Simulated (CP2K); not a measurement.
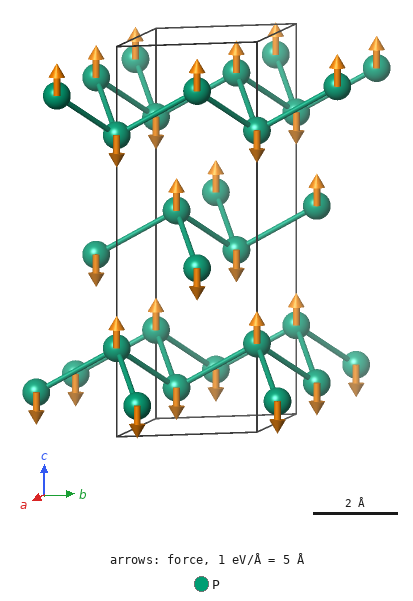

Starting geometry of crystalline P (set up in R-3m) with the computed forces as orange arrows. The picture is a ball-and-stick view of the conventional cell (3 times the calculation's cell), seen slightly off an axis. Lengths and directions refer to the drawn axes.

The run lets cell and atoms move.

All numbers below come from Kohn-Sham DFT of a periodic cell, LDA, GTH-PADE with UZH-TZVP basis in CP2K.

The input:
```
&GLOBAL
  PROJECT p_vcrelax
  RUN_TYPE CELL_OPT
  PRINT_LEVEL LOW
&END GLOBAL
&FORCE_EVAL
  METHOD QS
  STRESS_TENSOR ANALYTICAL
  &DFT
    BASIS_SET_FILE_NAME BASIS_MOLOPT_UZH
    POTENTIAL_FILE_NAME GTH_POTENTIALS
    &MGRID
      CUTOFF 450
      REL_CUTOFF 60
      NGRIDS 5
    &END MGRID
    &QS
      METHOD GPW
      EPS_DEFAULT 1.0E-9
      EXTRAPOLATION USE_PREV_P
    &END QS
    &KPOINTS
      SCHEME MONKHORST-PACK 7 7 7
      GAMMA_CENTERED T
    &END KPOINTS
    &SCF
      SCF_GUESS ATOMIC
      EPS_SCF 1.0E-6
      MAX_SCF 100
      ADDED_MOS 10
      CHOLESKY OFF
      EPS_EIGVAL 1.0E-7
      &DIAGONALIZATION ON
        ALGORITHM STANDARD
      &END DIAGONALIZATION
      &MIXING ON
        METHOD BROYDEN_MIXING
        ALPHA 0.4
        BETA 1.5
        NBUFFER 8
      &END MIXING
      &SMEAR ON
        METHOD FERMI_DIRAC
        ELECTRONIC_TEMPERATURE 580.23
      &END SMEAR
    &END SCF
    &XC
      &XC_FUNCTIONAL
        &LDA_X
        &END LDA_X
        &LDA_C_PW
        &END LDA_C_PW
      &END XC_FUNCTIONAL
    &END XC
    &PRINT
      &KPOINTS ON
      &END KPOINTS
      &MULLIKEN ON
        &EACH
          CELL_OPT 0
        &END EACH
        ADD_LAST NUMERIC
      &END MULLIKEN
      &MO ON
        ENERGIES T
        OCCUPATION_NUMBERS T
        &EACH
          QS_SCF 0
          CELL_OPT 0
        &END EACH
        ADD_LAST NUMERIC
      &END MO
    &END PRINT
  &END DFT
  &SUBSYS
    &CELL
      A 3.7102201415 0.0000000000 0.0000000000
      B 2.1048558901 3.0553748019 0.0000000000
      C 2.1048558900 1.1059397355 2.8481946004
      PERIODIC XYZ
    &END CELL
    &COORD
      P   6.1214718009 3.2163621919 2.2014258585
      P   1.7984601207 0.9449523455 0.6467687419
    &END COORD
    &KIND P
      BASIS_SET TZVP-MOLOPT-PBE-GTH-q5
      POTENTIAL GTH-PADE-q5
    &END KIND
    &PRINT
      &ATOMIC_COORDINATES ON
      &END ATOMIC_COORDINATES
      &CELL ON
      &END CELL
      &SYMMETRY ON
      &END SYMMETRY
    &END PRINT
  &END SUBSYS
  &PRINT
    &FORCES ON
    &END FORCES
    &STRESS_TENSOR ON
    &END STRESS_TENSOR
  &END PRINT
&END FORCE_EVAL
&MOTION
  &CELL_OPT
    OPTIMIZER BFGS
    MAX_ITER 40
    MAX_FORCE [eV*angstrom^-1] 0.03
    RMS_FORCE [eV*angstrom^-1] 0.03
    MAX_DR 1.0E-2
    RMS_DR 1.0E-2
    EXTERNAL_PRESSURE [bar] 0.0
    PRESSURE_TOLERANCE [bar] 300
    KEEP_SPACE_GROUP T
  &END CELL_OPT
  &PRINT
    &TRAJECTORY ON
    &END TRAJECTORY
    &CELL ON
    &END CELL
    &FORCES ON
    &END FORCES
    &STRESS ON
    &END STRESS
    &RESTART OFF
    &END RESTART
    &RESTART_HISTORY OFF
    &END RESTART_HISTORY
  &END PRINT
&END MOTION
```

Launched with:
```bash
OMP_NUM_THREADS=1 cp2k.psmp -i p_vcrelax.inp -o p_vcrelax.out
```

What follows when this structure is relaxed?

Answer. It isn't relaxed: the largest force vector, on P atoms, is 0.16 eV/Å. The atoms end up moving mostly along the starting forces (cosine between the two patterns 1.00). Over 14 geometry steps the energy falls by 28.6 meV per cell of the calculation. Largest force component: 0.13 eV/Å at the start, 0.017 eV/Å at the end. The largest moves relative to the cell, 0.044 Å, are those of P atoms. Cell: a 3.451 → 3.453 Å (+0.1 %), b 3.451 → 3.417 Å (−1.0 %), c 9.389 → 8.890 Å (−5.3 %), α 90.0° → 90.2°, γ 120.0° → 120.3°. Volume −6.5 %. Among the contacts that change: P–P 2.293 → 2.280 Å, P–P 2.293 → 2.304 Å. The space group (tolerance 0.01 Å) goes from R-3m (No. 166) to C2/m (No. 12).

Limits of the set-up: without a dispersion correction the spacing of layers or molecules that only dispersion holds together is unreliable.

Cost: the LDA cell relaxation behind this (2 atoms in its input) took 2.4 min (wall time) on one thread of Arm Neoverse V2. The host was shared with other jobs.
